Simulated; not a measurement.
## Run report: FeCo3, band-structure calculation

System: FeCo3 (Pm-3m, 4 atoms in the cell).
Method: DFT PBE, scalar-relativistic, plane waves, PAW, spin-polarised.

The structure derives from a Materials Project entry. Figures and captions count atoms from 1; the log counts them from 0 in places.

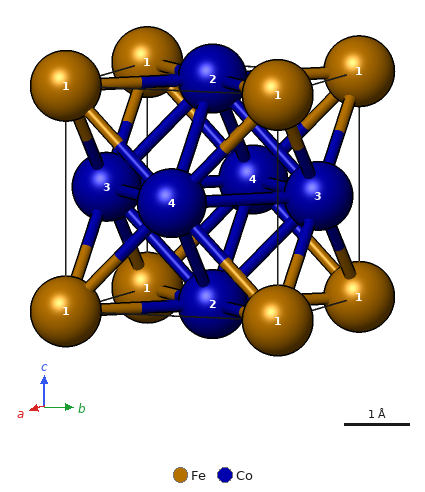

*The structure (ball-and-stick view of the cell of the calculation, seen slightly off an axis; atoms are numbered from 1 in the order of the input).*

### Key numbers

- outcome: converged
- space group (tolerance 0.01 Å): Pm-3m (221)
- electrons treated: 67
- free energy: −19858.9015 eV
- Fermi energy: 18.406 eV
- gap on the k-point mesh: none (metallic)
- net moment of the cell: 7.46 μB
- integrated absolute moment: 8.02 μB
- pressure: 0.02 GPa
- largest force (length of the vector): under 0.001 eV/Å
- hardware: 1 thread of Intel Xeon (Sapphire Rapids), 32 GiB of memory available, shared host
- wall time: 42 s
- peak memory: 0.66 GiB

Notes on the run: the state was not tested for a lower one.

### Input
```yaml
crystal:
  lattice:
    - [3.5450482607, 0.0, 0.0]
    - [0.0, 3.5450482607, 0.0]
    - [0.0, 0.0, 3.5450482607]
  atoms:
    - { symbol: Fe, position: [0.0, 0.0, 0.0], spin: 2.89 }
    - { symbol: Co, position: [0.5, 0.5, 0.0], spin: 1.86 }
    - { symbol: Co, position: [0.5, 0.0, 0.5], spin: 1.86 }
    - { symbol: Co, position: [0.0, 0.5, 0.5], spin: 1.86 }
basis:
  ecutwfc: 420
kpoints:
  mp_grid: { grid: [12, 12, 12] }
  band_path:
    path:
      - [[0.0, 0.0, 0.0], [0.0, 0.5, 0.0], [0.5, 0.5, 0.0], [0.0, 0.0, 0.0], [0.5, 0.5, 0.5], [0.0, 0.5, 0.0]]
      - [[0.5, 0.5, 0.5], [0.5, 0.5, 0.0]]
    npoints: 14
hamiltonian:
  xc: pbe
scf:
  occupations: { method: gaussian, width: 0.1 }
  n_extra_bands: 10
output:
  forces: true
  stress: true
  eigenvalues: true
  populations: true
  dos: { projected: true, de: 0.02, nscf_kmesh: { grid: [18, 18, 18] } }
  bader: true
  write_density: true
  write_potential: true
  elf: true
  volumetric_format: npy
magnetization:
  spin_polarized: true
checkpoint:
  read: start.run
  write: ck
  compress: false
  write_wavefunctions: false
  write_every: 100000
```

Run as:
```bash
dft run input.yaml --threads 1 --pin off --max-ram 2560MiB --backend cpu --events-out ev --progress --plain --runs-dir out
```

### What the program printed
```
Warning: the band count 44 (scf.n_extra_bands) hosts the net moment |M| = 8.4700 μB (N_el = 67) but caps the reachable moment at 2·n_bands − N_el = 21.0000 μB, below the 46 bands that the automatic rule leaves for it — a moment growing past the seed, or the majority channel's smearing tail, pins there with fewer empty majority states than that count leaves; raise or omit scf.n_extra_bands unless the cap is intended
Warning: checkpoint.read: spin seed differs: saved 01c8eb6c1279…, current f48e3a8e4416…; the loaded state replaces the seed-built initial guess (but the starting_ns of a DFT+U solve that opens without the state's occupation matrices), so the run may converge into the producing seed's basin, or, where the symmetry group that follows from this deck's starting moments and starting_ns does not hold the saved magnetisation, lose that magnetisation at its first build. Where atoms have moved since the state was saved, this difference can also decide whether moments are moved with them. A self-consistent run of this deck without the state starts from its starting moments and, under a DFT+U term, its starting_ns
scf.n_extra_bands = 10 over 34 filled bands (N_el = 67.0): the run solves 44 bands
Engine: dft, x86_64-unknown-linux-gnu
Pseudopotentials: kind: paw
Pseudopotential: Fe, paw, valence charge 16, recommended cutoff 420 eV (normal), Fe.paw
Pseudopotential: Co, paw, valence charge 17, recommended cutoff 420 eV (normal), Co.paw
Functional definition: PBE
  parameter kappa = 0.804
  parameter beta = 0.06672455060314922
  exchange = pbe_x(kappa = kappa, mu = beta*pi^2/3)
  correlation = pbe_c(beta = beta)
Crystal: 4 atoms, lattice volume = 44.552 Å³
Basis set: ecut = 420 eV, 895 PW (Γ), exchange–correlation on 48×48×48 points (8 copies of the dense FFT grid, shifted against one another)
Bands: 44, of which v1, the nominal top of the filled ones, is band 34 counted from 1 (33 counted from 0)
Symmetry: 48 space group operations
Space group: Pm-3m (ITA 221), of the structure as read, at distance tolerance 3.5e-5 Å
Magnetic group: BNS 221.92 (UNI 1594), of the structure as read, at distance tolerance 3.5e-5 Å
k-points: 84 of 1728
Non-local potential: Fe, projectors of the file, l = 0: 3, l = 1: 2, l = 2: 3, l = 3: 1
Non-local potential: Co, projectors of the file, l = 0: 3, l = 1: 2, l = 2: 3, l = 3: 1
PAW form: soft (Blöchl's): semilocal exchange-correlation on the pseudo side does not see the compensation charge
PAW one-centre angular grid: Fe, 590 points (default); XC on 64 Gauss nodes
PAW one-centre angular grid: Co, 590 points (default); XC on 64 Gauss nodes
Initial density: read from a saved state, or passed on in memory by an earlier SCF of this step, an earlier step, the calling program or the single point that the run made first
Stability of the state it starts from, as read at its close in the collinear treatment: not read negative (Ritz values of 1 − χ₀K, real part plus size of imaginary part, from 0.35 to 0.45, by its mixing steps under the symmetry group of the SCF that read it); its run was given moments
Starting moments: Σ|m| = 8.47 μB on 4 of 4 sites; this step starts from the density that it was given
Initial wavefunctions: pseudopotential atomic-orbital guess
Functional: x = pbe(κ = 0.804, μ = 0.2195149727645171), c = pbe(β = 0.06672455060314922)
iter 1 solved again at ethr=4.75e-9 eV; its pass at ethr=3.10e-3 eV (dr2=3.18e-6 eV) is discarded
SCF iter   1: F=—  HF=-19858.901483 eV  |F-HF|=—  |Δ(HF+E_count)|=         —  Δρ=5.50e-7 (↑3.64e-7 ↓5.50e-7)  dr2=2.06e-10  dr2_m=2.66e-11  M=7.458 μB ∫|m|=8.019 μB  β_m=0.30  ethr=4.75e-9  ⟨swp⟩=4.0  Hψ=48633  notcnv=0
preconditioner: auto → Kerker (q_TF=auto, 2.920 Å⁻¹)  [metal: Δε(μ)=0.010 eV  Ē_g=7.538 eV  σ=0.100 eV  W_gap=0.05  n_scr=18 (ndim 8)  ℏωp=32.9 eV  f_vac=0.000  D(μ)=4.04/eV (n_scr^D=56)]
spin=Collinear: Kerker preconditioning applied to the charge; magnetization (m = ρ↑ − ρ↓) channel mixes plain (no charge-response kernel on spin).
SCF iter   2: F=-19858.901483 eV  HF=-19858.901483 eV  |F-HF|=5.24e-10  |Δ(HF+E_count)|=   4.96e-8  Δρ=9.06e-7 (↑3.12e-7 ↓9.06e-7)  dr2=5.45e-10  dr2_m=4.02e-11  M=7.458 μB ∫|m|=8.019 μB  ethr=1.00e-12  ⟨swp⟩=8.4  Hψ=40188  notcnv=0
SCF 1 converged in 2 iterations: F = -19858.901483 eV  dr2 = 5.45e-10
  greatest PAW one-centre occupation: 1.002 electrons in one spin orbital (limit 2), on the Fe atom at site 0 (counted from 0), in its partial waves of l = 1
NSCF: frozen V_eff on 86 k-points
NSCF: frozen V_eff on 220 k-points
SCF converged after 2 iterations
Magnetization: 7.4583 μB (37.2291 up, 29.7709 down)
Absolute magnetization: 8.0211 μB (∫|ρ↑−ρ↓|, with the PAW one-centre terms)
Spin contamination: 0.1302 ħ² per cell (⟨S²⟩ above its minimum at these occupations)
Per-site moments (μB) at R_I (Å): [(2.6289088267473297, 1.0340251617195002), (1.6901973044956293, 1.0340251617195002), (1.6901973044956304, 1.0340251617195002), (1.690197304495631, 1.0340251617195002)]
Free energy (F): -19858.901483 eV
Harris-Foulkes:  -19858.901483 eV  (|F-HF|=5.24e-10)
Internal energy: -19858.881302 eV  (E = F + TS)
E sigma→0 (E₀):  -19858.891393 eV
Entropy (-TS):   -0.020180 eV (-5.045 meV/atom)
Fermi energy:    18.405803 eV
--- Per-component energies (eV) ---
  E_band       = -962.097337
  E_kinetic    = 1709.546181
  E_local      = -10659.453981  (includes V_loc(G=0)·N_el)
  E_nonlocal   = 1582.815453
  E_hartree    = 4468.754516
  E_xc         = -594.287903
  E_vxc        = -766.518198  (∫ρ·V_xc dr)
  E_paw        = -5912.839952  (= ΣΔE_a)
  E_vpaw       = -1765.997821  (= ΣTr[D̂ρ^β])
  E_aug_tail   = 0.000875  (compensation charges beyond the density's cutoff)
  E_ewald      = -10453.416491
  E_smearing   = -0.020180  (= −TS)
  E_closure    = 0.000000  (closes the sum)
  Σ components = -19858.901483   (vs F -19858.901483, Δ=0.00e0)
--- Forces (eV/Å), atoms counted from 1 ---
  atom   1  Fe    -0.00000000    -0.00000000     0.00000000
  atom   2  Co     0.00000000    -0.00000000    -0.00000000
  atom   3  Co    -0.00000000    -0.00000000     0.00000000
  atom   4  Co     0.00000000     0.00000000     0.00000000
  max |Σ_I F_I| component: 3.58e-29 eV/Å
--- Stress (GPa, compression-positive) ---
        0.020822       0.000000       0.000000
       -0.000000       0.020822       0.000000
        0.000000       0.000000       0.020822
  P = ⅓ Tr σ = 0.0208 GPa (0.208 kbar)
--- Band table (eV; the first three rows and the last of 168) ---
  k-point 0 ↑: bands = ["-77.6223", "-77.5733", "-77.5733", "-69.9791", "-40.9755", "-40.9755", "-40.9755", "-40.8039", "-40.8039", "-40.8039", "-40.7669", "-40.7669", "-40.7669", "-36.0185", "-36.0185", "-36.0185", "9.4968", "13.1423", "13.1423", "13.2708", "13.8746", "13.8746", "13.8746", "15.8284", "15.8284", "15.8284", "16.8134", "16.8134", "17.5550", "17.6387", "17.6387", "17.9508", "17.9508", "17.9508", "18.1613", "18.1613", "18.1613", "20.8593", "20.8593", "20.8593", "27.8229", "27.8229", "27.9356", "32.7836"]
  k-point 1 ↑: bands = ["-77.6214", "-77.5740", "-77.5733", "-69.9791", "-40.9737", "-40.9737", "-40.9725", "-40.8044", "-40.8044", "-40.8040", "-40.7701", "-40.7680", "-40.7680", "-36.0190", "-36.0186", "-36.0186", "9.5880", "13.1711", "13.1913", "13.3102", "13.9048", "13.9096", "13.9096", "15.7916", "15.8569", "15.8569", "16.7797", "16.8263", "17.5199", "17.5951", "17.6156", "17.7773", "17.7773", "17.9509", "18.0454", "18.0454", "18.1614", "20.3967", "21.1679", "21.1679", "27.8403", "27.9067", "28.4623", "32.4368"]
  k-point 2 ↑: bands = ["-77.6193", "-77.5761", "-77.5733", "-69.9791", "-40.9687", "-40.9687", "-40.9637", "-40.8061", "-40.8061", "-40.8044", "-40.7794", "-40.7711", "-40.7711", "-36.0204", "-36.0189", "-36.0189", "9.8584", "13.2306", "13.3316", "13.4361", "13.9938", "14.0147", "14.0147", "15.6843", "15.9416", "15.9416", "16.6831", "16.8641", "17.2848", "17.2848", "17.4034", "17.4685", "17.5636", "17.8665", "17.8665", "17.9511", "18.1616", "19.3447", "21.9041", "21.9041", "27.8944", "27.9533", "29.9177", "31.3934"]
  k-point 83 ↓: bands = ["-75.5194", "-75.5194", "-75.5194", "-66.9055", "-39.0345", "-38.9174", "-38.9174", "-38.9174", "-38.7605", "-38.7605", "-38.7300", "-38.7300", "-38.7300", "-33.0210", "-33.0210", "-33.0210", "14.2700", "14.2700", "14.2700", "14.3521", "17.4119", "17.4119", "17.4119", "17.5565", "17.5565", "17.5565", "17.7086", "17.7086", "18.0048", "18.1412", "18.1412", "18.1412", "19.6584", "19.6584", "19.6584", "20.0908", "20.0908", "20.0908", "20.2261", "20.2261", "25.6470", "25.6470", "25.6470", "25.9186"]
--- Löwdin populations: 4 sites ---
  site symbol       q [e]    m [muB]
     0     Fe     15.7839     2.6747
     1     Co     16.7703     1.6823
     2     Co     16.7703     1.6823
     3     Co     16.7703     1.6823
  spilling = 0.013510 (of n_electrons = 67.000000)
--- Bader charges: 4 sites ---
  site symbol  charge [e]  shift [e]    m [muB]
     0     Fe      0.2283     0.0009     2.6139
     1     Co     -0.0761     0.0003     1.6148
     2     Co     -0.0761     0.0003     1.6148
     3     Co     -0.0761     0.0003     1.6148
  estimated error of the sums over rays = 5.9e-4 e
```

### File bader_charges.tsv
```
# site	symbol	x_ang	y_ang	z_ang	partial_charge_e	electrons	volume_ang3	relative_density_drop	shared_charge_e	partial_wave_shift_e	spin_moment_mub
# quadrature_error_electrons = 5.9e-4
0	Fe	0.0000	0.0000	0.0000	0.22828	25.77172	10.77	-	0.22828	0.00085	2.61387
1	Co	1.7725	1.7725	0.0000	-0.07609	27.07609	11.26	-	-0.07609	0.00028	1.61480
2	Co	1.7725	0.0000	1.7725	-0.07609	27.07609	11.26	-	-0.07609	0.00028	1.61480
3	Co	0.0000	1.7725	1.7725	-0.07609	27.07609	11.26	-	-0.07609	0.00028	1.61480
```

### File populations.tsv
```
# site	symbol	l	j	q_up	q_dn
# orbitals = lowdin
# n_electrons = 67.000000
# spilling = 0.013510
0	Fe	0_3S	-	0.993363	0.993851
0	Fe	0_4S	-	0.462902	0.486652
0	Fe	1_3P	-	2.998564	2.998378
0	Fe	2_3D	-	4.774453	2.075687
1	Co	0_3S	-	0.993717	0.993898
1	Co	0_4S	-	0.455374	0.495109
1	Co	1_3P	-	2.998819	2.998534
1	Co	2_3D	-	4.778387	3.056490
2	Co	0_3S	-	0.993717	0.993898
2	Co	0_4S	-	0.455374	0.495109
2	Co	1_3P	-	2.998819	2.998534
2	Co	2_3D	-	4.778387	3.056490
3	Co	0_3S	-	0.993717	0.993898
3	Co	0_4S	-	0.455374	0.495109
3	Co	1_3P	-	2.998819	2.998534
3	Co	2_3D	-	4.778387	3.056490
```

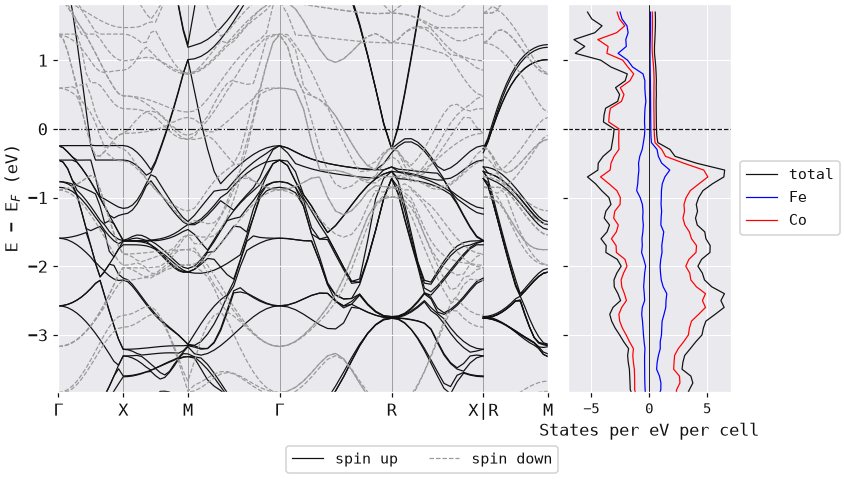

*Band structure along Γ–X–M–Γ–R–X|R–M and density of states (projected on Löwdin-orthogonalised atomic shells), with energies from the Fermi level.*

Bands cross the Fermi level: a metal at this level of theory.

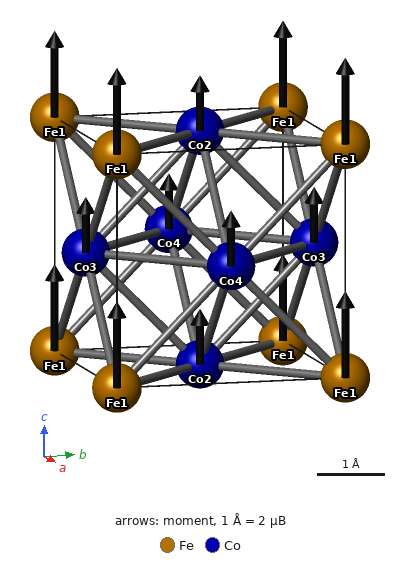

*Magnetic moments of the sites as black arrows (ball-and-stick view of the cell of the calculation, seen slightly off an axis; atoms are numbered from 1 in the order of the input); small moments hardly show. The run is collinear, so the axis drawn is arbitrary.*

Site moments: Fe1 (2.63 μB); all 3 Co atoms (1.69 μB). They are counted near the atoms and needn't add up to the moment of the cell.

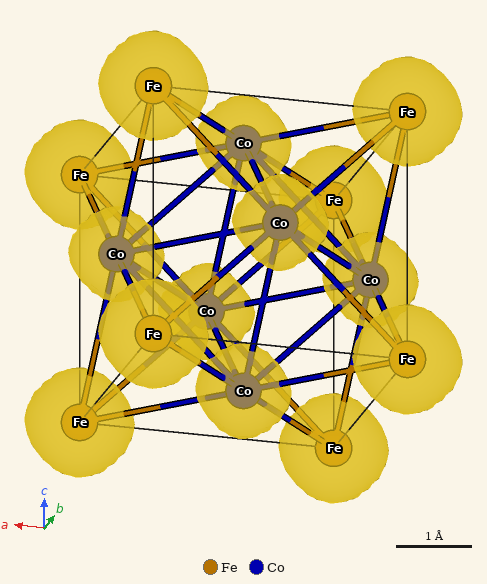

*Isosurfaces of the spin density (up minus down) at +0.4 (yellow) and −0.4 e/Å³ (cyan), seen at an oblique angle. Sticks mark near contacts. The outline is the cell set on symmetry axes.*

The cell of the calculation (4 atoms) carries 7.5 μB net. Only one sign reaches the isovalue. In a PAW calculation such maps are meaningful between the atoms, not at the nuclei.

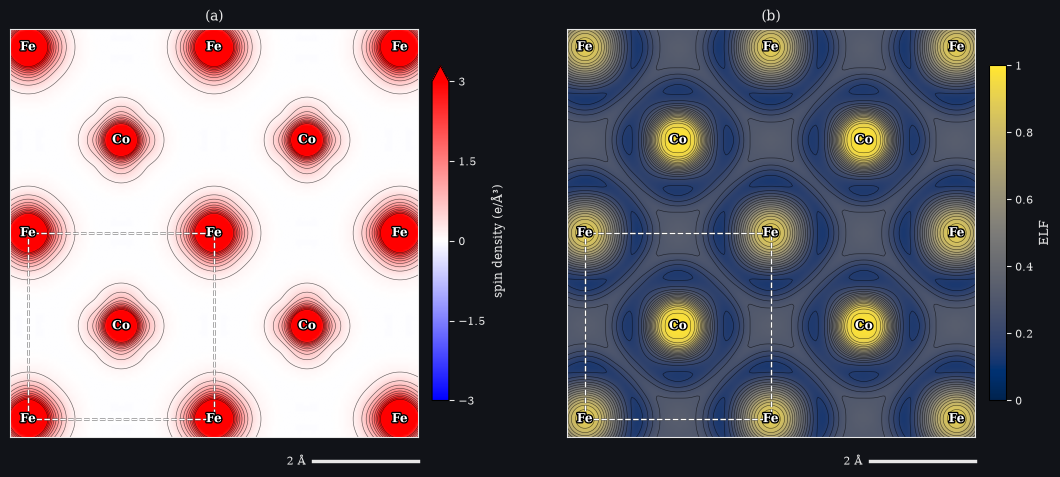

*(a) magnetisation density (up minus down); (b) electron localisation function on the (100) plane of the conventional cell.*

Fe–Co (2.51 Å): the ELF is about 0.25 at the midpoint; no shared electron pair. The strong features right at Fe and Co lie inside the PAW spheres (semicore, d or f shells) and say nothing about bonding. The cell of the calculation (4 atoms) carries 7.5 μB net.
